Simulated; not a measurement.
# Cl vacancy in RbCl

Aim: make a Cl vacancy in a supercell of 32 atoms of RbCl, relax it, in the charges +1, 0, and find its formation energy, moment and surroundings.

Computed with an electronic-structure code (DFT PBEsol, scalar-relativistic, plane waves, PAW, unless a step's input says otherwise).

3 further runs of the same task are left out: 3 set aside as unsound or not needed.

## Step 1: The starting structure

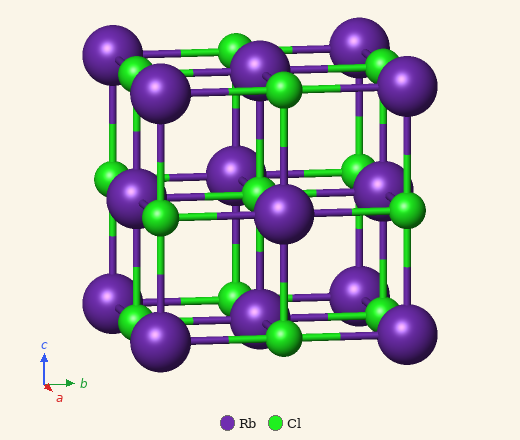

The starting structure, seen slightly off an axis (rubidium purple, chlorine green). Atoms on the faces are drawn again on the opposite ones. The cell drawn here is the conventional one.

Coordinates:

```
Rb Cl
1.0
     0.00000    3.27015    3.27015
     3.27015    0.00000    3.27015
     3.27015    3.27015    0.00000
Rb Cl
1 1
Direct
  0.00000 0.00000 0.00000
  0.50000 0.50000 0.50000
```

It goes back to an entry of the Materials Project.

It is the result of an earlier relaxation at this level (volume 34.97 Å³/atom; gap on the mesh: 4.90 eV).

The host's static dielectric tensor, from an earlier linear-response run, has a mean of 5.37.

The perfect supercell (rows -1 -1 -1; -1 -1 3; -1 3 -1 in vectors of this cell) was computed beforehand with the same settings: E(σ→0) = -68506.9151 eV for 32 atoms, gap 5.38 eV on its own mesh.

## Step 2: The defect cell

The atom at (0.250, 0.750, 0.500) of the supercell is taken out. The other atoms start on their ideal sites. Its neighbours are 6 Rb at 3.27 Å.

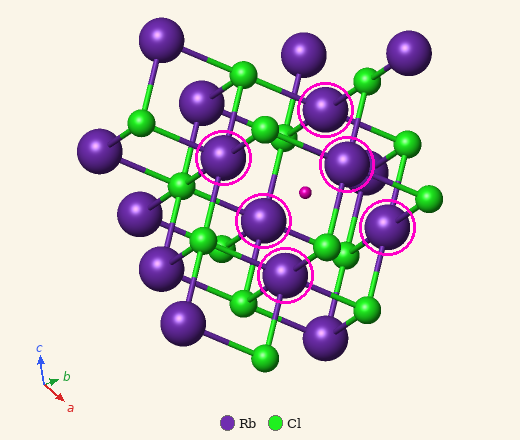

The defect cell at the start, seen slightly off an axis (rubidium purple, chlorine green). The magenta dot marks the empty site and its neighbours are ringed. Each atom of the cell is drawn once, in a box centred on the defect.

## Step 3: Relaxing the defect, charge 0

Input file input.yaml:

```yaml
crystal:
  lattice:
    - [-6.5402946394, -6.5402946394, -6.5402946394]
    - [6.5402946394, 6.5402946394, -6.5402946394]
    - [6.5402946394, -6.5402946394, 6.5402946394]
  atoms:
    - { symbol: Rb, position: [0.25, 0.0, 0.75], spin: 0.167 }
    - { symbol: Rb, position: [0.25, 0.75, 0.0] }
    - { symbol: Rb, position: [0.0, 0.0, 0.0] }
    - { symbol: Rb, position: [0.25, 0.5, 0.25], spin: 0.167 }
    - { symbol: Rb, position: [0.0, 0.75, 0.25], spin: 0.167 }
    - { symbol: Rb, position: [0.75, 0.0, 0.25] }
    - { symbol: Rb, position: [0.25, 0.25, 0.5] }
    - { symbol: Rb, position: [0.0, 0.5, 0.5], spin: 0.167 }
    - { symbol: Rb, position: [0.75, 0.75, 0.5] }
    - { symbol: Rb, position: [0.5, 0.0, 0.5], spin: 0.167 }
    - { symbol: Rb, position: [0.0, 0.25, 0.75] }
    - { symbol: Rb, position: [0.75, 0.5, 0.75] }
    - { symbol: Rb, position: [0.5, 0.75, 0.75], spin: 0.167 }
    - { symbol: Rb, position: [0.75, 0.25, 0.0] }
    - { symbol: Rb, position: [0.5, 0.5, 0.0] }
    - { symbol: Rb, position: [0.5, 0.25, 0.25] }
    - { symbol: Cl, position: [0.25, 0.5, 0.75] }
    - { symbol: Cl, position: [0.0, 0.75, 0.75] }
    - { symbol: Cl, position: [0.25, 0.25, 0.0] }
    - { symbol: Cl, position: [0.0, 0.5, 0.0] }
    - { symbol: Cl, position: [0.75, 0.75, 0.0] }
    - { symbol: Cl, position: [0.25, 0.0, 0.25] }
    - { symbol: Cl, position: [0.0, 0.25, 0.25] }
    - { symbol: Cl, position: [0.75, 0.5, 0.25] }
    - { symbol: Cl, position: [0.5, 0.75, 0.25] }
    - { symbol: Cl, position: [0.0, 0.0, 0.5] }
    - { symbol: Cl, position: [0.75, 0.25, 0.5] }
    - { symbol: Cl, position: [0.5, 0.5, 0.5] }
    - { symbol: Cl, position: [0.75, 0.0, 0.75] }
    - { symbol: Cl, position: [0.5, 0.25, 0.75] }
    - { symbol: Cl, position: [0.5, 0.0, 0.0] }
  host:
    lattice:
      - [0.0, 3.2701473197, 3.2701473197]
      - [3.2701473197, 0.0, 3.2701473197]
      - [3.2701473197, 3.2701473197, 0.0]
    atoms:
      - { symbol: Rb, position: [0.0, 0.0, 0.0] }
      - { symbol: Cl, position: [0.5, 0.5, 0.5] }
basis:
  ecutwfc: 420
  xc_grid: 2
kpoints:
  mp_grid: { grid: [2, 2, 2], shift: [0.5, 0.5, 0.5] }
hamiltonian:
  xc: pbesol
scf:
  occupations: { method: gaussian, width: 0.01 }
output:
  forces: true
  stress: false
  eigenvalues: true
  populations: true
  charged_corrections:
    defect_position: [0.25, 0.75, 0.5]
    epsilon: [[5.3665, 0.0, 0.0], [0.0, 5.3665, 0.0], [0.0, 0.0, 5.3665]]
  write_density: true
  write_potential: true
  elf: true
  volumetric_format: npy
magnetization:
  spin_polarized: true
relax:
  adjacent_minimum: "off"
  f_tol: 0.025
  max_steps: 45
```

The run is started by

```
$ dft run input.yaml --threads 4 --pin off --max-ram 6144MiB --backend cpu --events-out ev --progress --plain --runs-dir out
```

Log (excerpt; [...] marks lines left out):

```text
Warning: RAYON_NUM_THREADS=4 ignored (pool sized by the plan → 4); use --threads N
[...]
Pseudopotentials: kind: paw
Pseudopotential: Rb, paw, valence charge 9, recommended cutoff 420 eV (normal), Rb.paw
Pseudopotential: Cl, paw, valence charge 7, recommended cutoff 420 eV (normal), Cl.paw
Functional definition: PBEsol
[...]
Crystal: 31 atoms, lattice volume = 1119.056 Å³
Basis set: ecut = 420 eV, 21769 PW (Γ), exchange–correlation on 160×160×160 points (8 copies of the dense FFT grid, shifted against one another)
Bands: 157, of which v1, the nominal top of the filled ones, is band 125 counted from 1 (124 counted from 0)
Symmetry: 48 space group operations
Space group: Im-3m (ITA 229), of the structure as read, at distance tolerance 1.0e-4 Å
Magnetic group: BNS 229.140 (UNI 1642), of the structure as read, at distance tolerance 1.0e-4 Å
k-points: 2 of 8
[...]
Starting moments: Σ|m| = 1.002 μB on 6 of 31 sites
[...]
SCF iter   1: F=—  HF=-67454.620871 eV  |F-HF|=—  |Δ(HF+E_count)|=         —  Δρ=2.14e-2 (↑2.00e-2 ↓2.14e-2)  dr2=3.61e1  dr2_m=4.36e-2  M=0.500 μB ∫|m|=0.507 μB  β_m=0.30  ethr=3.10e-3  ⟨swp⟩=10.0  Hψ=2859  notcnv=0  defer=16
[...]
spin=Collinear: Resta preconditioning applied to the charge; magnetization (m = ρ↑ − ρ↓) channel mixes plain (no charge-response kernel on spin).
[...]
spin-set hold released at iteration 6 (site moments contracting): the magnetisation degrees of freedom join the quasi-Newton model from the next iteration; the mixer history was flushed
[...]
relax step   1: F+E_penalty+E_count = -67441.80692257 eV  Δ(F+E_penalty+E_count) = +0.000e0 eV  max|allowed force component| = 6.122e-2 eV/Å  Δτ_max = 0.0000 Å  (11 SCF iters, dr2 threshold 1.56e-5 eV, accepted)
[...]
relax step   2: F+E_penalty+E_count = -67441.81299840 eV  Δ(F+E_penalty+E_count) = -6.076e-3 eV  max|allowed force component| = 9.761e-3 eV/Å  Δτ_max = 0.0284 Å  (7 SCF iters, accepted)
SCF converged after 7 iterations
Magnetization: 1.0000 μB (125.0000 up, 124.0000 down)
Absolute magnetization: 1.0090 μB (∫|ρ↑−ρ↓|, with the PAW one-centre terms)
Spin contamination: 0.0003 ħ² per cell (⟨S²⟩ above its minimum at these occupations)
[...]
Free energy (F): -67441.812998 eV
[...]
E sigma→0 (E₀):  -67441.812998 eV
Fermi energy:    5.506681 eV
[...]
--- Forces (eV/Å), atoms counted from 1 ---
  atom   1  Rb     0.00976129    -0.00000000    -0.00000000
  atom   2  Rb    -0.00000000    -0.00000000     0.00000000
  atom   3  Rb    -0.00000000    -0.00000000    -0.00000000
  atom   4  Rb    -0.00976129    -0.00000000     0.00000000
  atom   5  Rb     0.00000000     0.00976129     0.00000000
  atom   6  Rb    -0.00000000    -0.00000000     0.00000000
  atom   7  Rb    -0.00000000     0.00000000     0.00000000
  atom   8  Rb     0.00000000    -0.00000000     0.00976129
[...]
```

## Step 4: More of the same log: Cl vacancy (site b), charge +0, atoms relaxed at the host's cell

Output, continued (excerpt; [...] marks lines left out):

```text
  atom  12  Rb     0.00000000     0.00000000     0.00000000
  atom  13  Rb    -0.00000000    -0.00976129     0.00000000
  atom  14  Rb    -0.00000000    -0.00000000    -0.00000000
  atom  15  Rb     0.00000000    -0.00000000    -0.00000000
  atom  16  Rb    -0.00000000     0.00000000    -0.00000000
  atom  17  Cl     0.00000000    -0.00314708     0.00314708
  atom  18  Cl     0.00314708     0.00000000     0.00314708
  atom  19  Cl     0.00000000     0.00000000    -0.00000000
[...]
--- Band table (eV) ---
[...]
--- Relaxed structure (2 steps of the walk, 2 accepted, 0 SCFs on fresh bases) ---
  F+E_penalty+E_count = -67441.81299840 eV   max|allowed force component| = 9.761e-3 eV/Å
  atoms:
    - { symbol: Rb, position: [0.25000000000000006, 0.002169805681963677, 0.7521698056819639] }
    - { symbol: Rb, position: [0.25000000000000006, 0.7500000000000002, 0.0] }
[...]
     3     Rb      8.3140     0.1191
     4     Rb      8.3140     0.1191
     5     Rb      8.2265     0.0014
     6     Rb      8.2287     0.0034
     7     Rb      8.3140     0.1191
     8     Rb      8.2287     0.0034
     9     Rb      8.3140     0.1191
    10     Rb      8.2265     0.0014
    11     Rb      8.2265     0.0014
    12     Rb      8.3140     0.1191
    13     Rb      8.2287     0.0034
    14     Rb      8.2265     0.0014
    15     Rb      8.2265     0.0014
    16     Cl      7.7149     0.0058
    17     Cl      7.7149     0.0058
    18     Cl      7.7126     0.0043
    19     Cl      7.7149     0.0058
    20     Cl      7.7126     0.0043
    21     Cl      7.7149     0.0058
    22     Cl      7.7149     0.0058
    23     Cl      7.7149     0.0058
    24     Cl      7.7149     0.0058
    25     Cl      7.7149     0.0058
    26     Cl      7.7126     0.0043
    27     Cl      7.7149     0.0058
    28     Cl      7.7149     0.0058
    29     Cl      7.7149     0.0058
    30     Cl      7.7149     0.0058
  spilling = 0.004518 (of n_electrons = 249.000000)
```

It took 37 s on 4 threads of Intel Xeon 6975P-C (Granite Rapids), shared host; peak memory 3 GiB.

Step by step:

| step | energy from step 1 (eV/cell) | largest force component (eV/Å) |
| --- | --- | --- |
| 1 | 0.0000 | 0.0612 |
| 2 | -0.0061 | 0.0098 |

Step 1 is the start.

The largest move, 0.03 Å, is shared by several atoms, Rb5 among them.

Total moment 1.00 μB. The largest moments inside atomic spheres (μB): no single atom.

The maps below use the cell's axes, with the origin moved to put the defect at the centre.

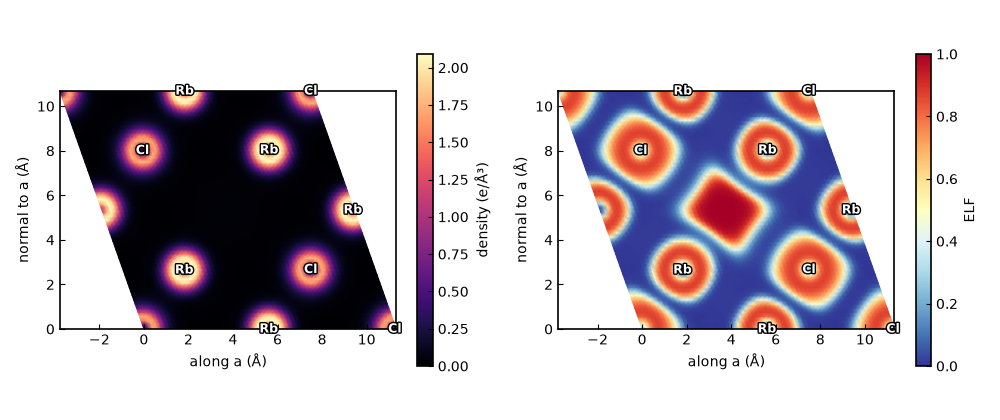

Density (left) and ELF (right) in a lattice plane of the grid's cell (edges 11.33 and 11.33 Å, at 0.504 of the third edge), which holds Rb and Cl. Only atoms in the plane are labelled. Both are smooth fields of the valence electrons: close to the nuclei they are not physical.

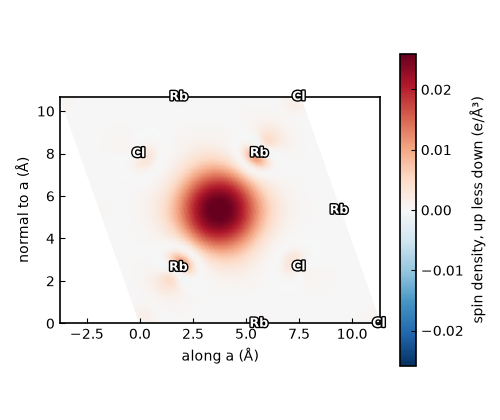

Spin density in a lattice plane of the grid's cell (edges 11.33 and 11.33 Å, at 0.504 of the third edge), which holds Rb and Cl.

Outside the cores ELF peaks at 1.00 between the atoms, 3.2 Å from Rb; 0.87 in the shell around Cl, 0.8 Å from Cl.

## Step 5: Charge 0, second spin start

From the relaxed positions the run starts again with a total moment of 3 μB; the lower of the two states is kept.

Input file input.yaml:

```yaml
crystal:
  lattice:
    - [-6.5402946394, -6.5402946394, -6.5402946394]
    - [6.5402946394, 6.5402946394, -6.5402946394]
    - [6.5402946394, -6.5402946394, 6.5402946394]
  atoms:
    - { symbol: Rb, position: [0.25, 0.0021698057, 0.7521698057], spin: 0.5 }
    - { symbol: Rb, position: [0.25, 0.75, 0.0] }
    - { symbol: Rb, position: [0.0, 0.0, 0.0] }
    - { symbol: Rb, position: [0.25, 0.4978301943, 0.2478301943], spin: 0.5 }
    - { symbol: Rb, position: [-0.0021698057, 0.75, 0.2478301943], spin: 0.5 }
    - { symbol: Rb, position: [0.75, 0.0, 0.25] }
    - { symbol: Rb, position: [0.25, 0.25, 0.5] }
    - { symbol: Rb, position: [-0.0021698057, 0.4978301943, 0.5], spin: 0.5 }
    - { symbol: Rb, position: [0.75, 0.75, 0.5] }
    - { symbol: Rb, position: [0.5021698057, 0.0021698057, 0.5], spin: 0.5 }
    - { symbol: Rb, position: [0.0, 0.25, 0.75] }
    - { symbol: Rb, position: [0.75, 0.5, 0.75] }
    - { symbol: Rb, position: [0.5021698057, 0.75, 0.7521698057], spin: 0.5 }
    - { symbol: Rb, position: [0.75, 0.25, 0.0] }
    - { symbol: Rb, position: [0.5, 0.5, 0.0] }
    - { symbol: Rb, position: [0.5, 0.25, 0.25] }
    - { symbol: Cl, position: [0.25, 0.5000142889, 0.7499857111] }
    - { symbol: Cl, position: [1.42889e-05, 0.75, 0.7499857111] }
    - { symbol: Cl, position: [0.25, 0.25, 0.0] }
    - { symbol: Cl, position: [1.42889e-05, 0.5000142889, 2.85779e-05] }
    - { symbol: Cl, position: [0.75, 0.75, 0.0] }
    - { symbol: Cl, position: [0.25, -1.42889e-05, 0.2500142889] }
    - { symbol: Cl, position: [1.42889e-05, 0.2500285779, 0.2500142889] }
    - { symbol: Cl, position: [0.7500285779, 0.5000142889, 0.2500142889] }
    - { symbol: Cl, position: [0.4999857111, 0.75, 0.2500142889] }
    - { symbol: Cl, position: [1.42889e-05, -1.42889e-05, 0.5] }
    - { symbol: Cl, position: [0.75, 0.25, 0.5] }
    - { symbol: Cl, position: [0.4999857111, 0.5000142889, 0.5] }
    - { symbol: Cl, position: [0.7499714221, -1.42889e-05, 0.7499857111] }
    - { symbol: Cl, position: [0.4999857111, 0.2499714221, 0.7499857111] }
    - { symbol: Cl, position: [0.4999857111, -1.42889e-05, -2.85779e-05] }
  host:
    lattice:
      - [0.0, 3.2701473197, 3.2701473197]
      - [3.2701473197, 0.0, 3.2701473197]
      - [3.2701473197, 3.2701473197, 0.0]
    atoms:
      - { symbol: Rb, position: [0.0, 0.0, 0.0] }
      - { symbol: Cl, position: [0.5, 0.5, 0.5] }
basis:
  ecutwfc: 420
  xc_grid: 2
kpoints:
  mp_grid: { grid: [2, 2, 2], shift: [0.5, 0.5, 0.5] }
hamiltonian:
  xc: pbesol
scf:
  occupations: { method: gaussian, width: 0.01 }
output:
  forces: true
  stress: false
  eigenvalues: true
  populations: true
  charged_corrections:
    defect_position: [0.25, 0.75, 0.5]
    epsilon: [[5.3665, 0.0, 0.0], [0.0, 5.3665, 0.0], [0.0, 0.0, 5.3665]]
  write_density: true
  write_potential: true
  elf: true
  volumetric_format: npy
magnetization:
  spin_polarized: true
relax:
  adjacent_minimum: "off"
  f_tol: 0.025
  max_steps: 45
```

The run is started by

```
$ dft run input.yaml --threads 4 --pin off --max-ram 6144MiB --backend cpu --events-out ev --progress --plain --runs-dir out
```

Log (excerpt; [...] marks lines left out):

```text
Warning: RAYON_NUM_THREADS=4 ignored (pool sized by the plan → 4); use --threads N
[...]
[... 4 set-up lines as earlier in the session ...]
[...]
Crystal: 31 atoms, lattice volume = 1119.056 Å³
Basis set: ecut = 420 eV, 21769 PW (Γ), exchange–correlation on 160×160×160 points (8 copies of the dense FFT grid, shifted against one another)
Bands: 157, of which v1, the nominal top of the filled ones, is band 125 counted from 1 (124 counted from 0)
[... 2 set-up lines as earlier in the session ...]
Magnetic group: BNS 229.140 (UNI 1642), of the structure as read, at distance tolerance 1.0e-4 Å
k-points: 2 of 8
[...]
Starting moments: Σ|m| = 3 μB on 6 of 31 sites
[...]
relax step   2: F+E_penalty+E_count = -67441.81299840 eV  Δ(F+E_penalty+E_count) = -8.757e-8 eV  max|allowed force component| = 9.746e-3 eV/Å  Δτ_max = 0.0000 Å  (3 SCF iters, accepted)
SCF converged after 3 iterations
Magnetization: 1.0000 μB (125.0000 up, 124.0000 down)
Absolute magnetization: 1.0090 μB (∫|ρ↑−ρ↓|, with the PAW one-centre terms)
Spin contamination: 0.0003 ħ² per cell (⟨S²⟩ above its minimum at these occupations)
[...]
Free energy (F): -67441.812998 eV
[...]
E sigma→0 (E₀):  -67441.812998 eV
Fermi energy:    5.506839 eV
[...]
--- Forces (eV/Å), atoms counted from 1 ---
  atom   1  Rb     0.00974600     0.00000000    -0.00000000
  atom   2  Rb    -0.00000000     0.00000000     0.00000000
  atom   3  Rb     0.00000000    -0.00000000    -0.00000000
  atom   4  Rb    -0.00974600     0.00000000     0.00000000
  atom   5  Rb    -0.00000000     0.00974600    -0.00000000
  atom   6  Rb     0.00000000    -0.00000000     0.00000000
  atom   7  Rb    -0.00000000    -0.00000000    -0.00000000
  atom   8  Rb    -0.00000000     0.00000000     0.00974600
[...]
--- Band table (eV) ---
```

## Step 6: More of the same log: Cl vacancy (site b), charge +0, atoms relaxed at the host's cell, started again with a moment of 3 muB

The log, continued (excerpt; [...] marks lines left out):

```text
[...]
--- Relaxed structure (2 steps of the walk, 2 accepted, 0 SCFs on fresh bases) ---
  F+E_penalty+E_count = -67441.81299840 eV   max|allowed force component| = 9.746e-3 eV/Å
  atoms:
    - { symbol: Rb, position: [0.25000000000000006, 0.0021698056999999715, 0.7521698057000001] }
    - { symbol: Rb, position: [0.25000000000000006, 0.7500000000000002, 0.0] }
    - { symbol: Rb, position: [0.0, 0.0, 0.0] }
    - { symbol: Rb, position: [0.25, 0.49783019430000003, 0.24783019430000006] }
    - { symbol: Rb, position: [-0.0021698056999999715, 0.7500000000000002, 0.24783019430000008] }
    - { symbol: Rb, position: [0.7500000000000002, 0.0, 0.25000000000000006] }
    - { symbol: Rb, position: [0.25000000000000006, 0.25000000000000006, 0.5000000000000001] }
    - { symbol: Rb, position: [-0.0021698056999999793, 0.4978301943, 0.5] }
[...]
     3     Rb      8.3140     0.1191
     4     Rb      8.3140     0.1191
     5     Rb      8.2265     0.0014
     6     Rb      8.2287     0.0034
     7     Rb      8.3140     0.1191
     8     Rb      8.2287     0.0034
     9     Rb      8.3140     0.1191
    10     Rb      8.2265     0.0014
    11     Rb      8.2265     0.0014
    12     Rb      8.3140     0.1191
    13     Rb      8.2287     0.0034
    14     Rb      8.2265     0.0014
    15     Rb      8.2265     0.0014
    16     Cl      7.7149     0.0058
    17     Cl      7.7149     0.0058
    18     Cl      7.7126     0.0043
    19     Cl      7.7149     0.0058
    20     Cl      7.7126     0.0043
    21     Cl      7.7149     0.0058
    22     Cl      7.7149     0.0058
    23     Cl      7.7149     0.0058
    24     Cl      7.7149     0.0058
    25     Cl      7.7149     0.0058
    26     Cl      7.7126     0.0043
    27     Cl      7.7149     0.0058
    28     Cl      7.7149     0.0058
    29     Cl      7.7149     0.0058
    30     Cl      7.7149     0.0058
  spilling = 0.004518 (of n_electrons = 249.000000)
```

Run time: 34 s. Hardware: 4 threads of Intel Xeon 6975P-C (Granite Rapids), shared host; peak memory 2.9 GiB.

Step by step:

| step | energy from step 1 (eV/cell) | largest force component (eV/Å) |
| --- | --- | --- |
| 1 | 0.0000 | 0.0097 |
| 2 | 0.0000 | 0.0097 |

Step 1 is the start. Step 2 solves the same geometry again.

Total moment 1.00 μB. The largest moments inside atomic spheres (μB): no single atom.

For the maps the cell is shifted so that the defect's site lies at its middle.

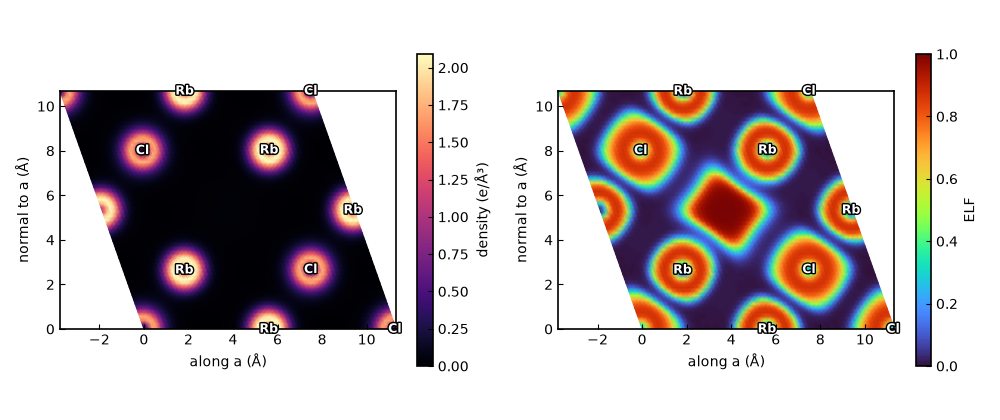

Density (left) and ELF (right) in a lattice plane of the grid's cell (edges 11.33 and 11.33 Å, at 0.504 of the third edge), which holds Rb and Cl. Only atoms in the plane are labelled. Both are smooth fields of the valence electrons: close to the nuclei they are not physical.

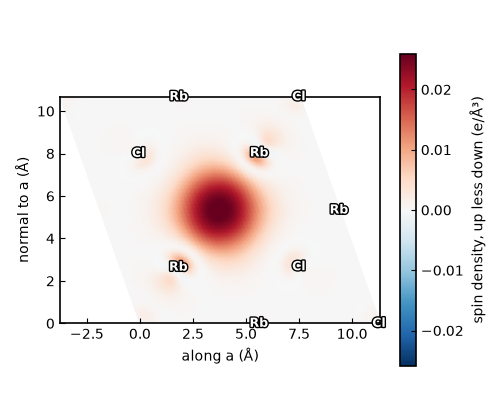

Spin density in a lattice plane of the grid's cell (edges 11.33 and 11.33 Å, at 0.504 of the third edge), which holds Rb and Cl.

Outside the cores ELF peaks at 1.00 between the atoms, 3.2 Å from Rb; 0.87 in the shell around Cl, 0.8 Å from Cl.

Both starts end within 3 meV of each other, with 1.00 and 1.00 μB.

[end of part 1 of 2]
